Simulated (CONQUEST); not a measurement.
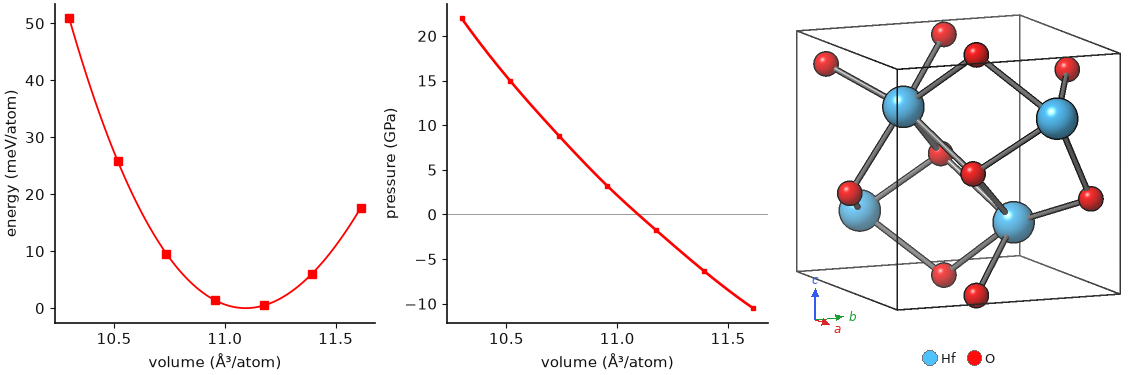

**Figure.** Energy and pressure against volume for HfO₂, space group Pca2_1 (No. 29). The conventional cell is drawn beside the plot.

A third-order Birch–Murnaghan fit gives V0 = 11.09 Å³/atom, B0 = 251 GPa and B′ = 4.2. The energy is 50.87 meV/atom at volume 10.30 Å³/atom and 17.58 meV/atom at 11.61 Å³/atom; the lowest computed point is at volume 11.17 Å³/atom (0.49 meV/atom), in a single well. The pressure falls from 21.96 GPa at volume 10.30 Å³/atom to −10.50 GPa at 11.61 Å³/atom, and changes sign near 11.10 Å³/atom.

Calculation (CONQUEST 1.3): DFT in numerical atomic orbitals with pseudopotentials, no spin polarisation; energies at scaled volumes of the given cell, shape and fractions fixed, counted from the fit's minimum, third-order Birch-Murnaghan fit. Level: PBEsol.

- k mesh: 4×4×4
- occupations: Fermi–Dirac
- smearing width: 0.05 eV
- potentials: PseudoDojo NC PBEsol
- program settings: basis DZP, grid points 60,60,60

The given structure:
```
Hf O
1.0
     5.00476    0.00000    0.00000
     0.00000    5.03269    0.00000
     0.00000    0.00000    5.21946
Hf O
4 8
Direct
  0.73252 0.74144 0.96699
  0.73252 0.24144 0.53301
  0.26748 0.74144 0.46699
  0.26748 0.24144 0.03301
  0.92865 0.87927 0.63213
  0.92865 0.37927 0.86787
  0.53988 0.49229 0.23395
  0.53988 0.99229 0.26605
  0.46012 0.99229 0.76605
  0.46012 0.49229 0.73395
  0.07135 0.87927 0.13213
  0.07135 0.37927 0.36787
```

Caveats: the atomic fractions, and in a volume scan the shape, are frozen while scaling, which makes layered, chain and framework solids too stiff.

Run time: the PBEsol equation of state behind this took 20 min on one thread of Intel Xeon 6975P-C (Granite Rapids). The host was shared with other jobs.
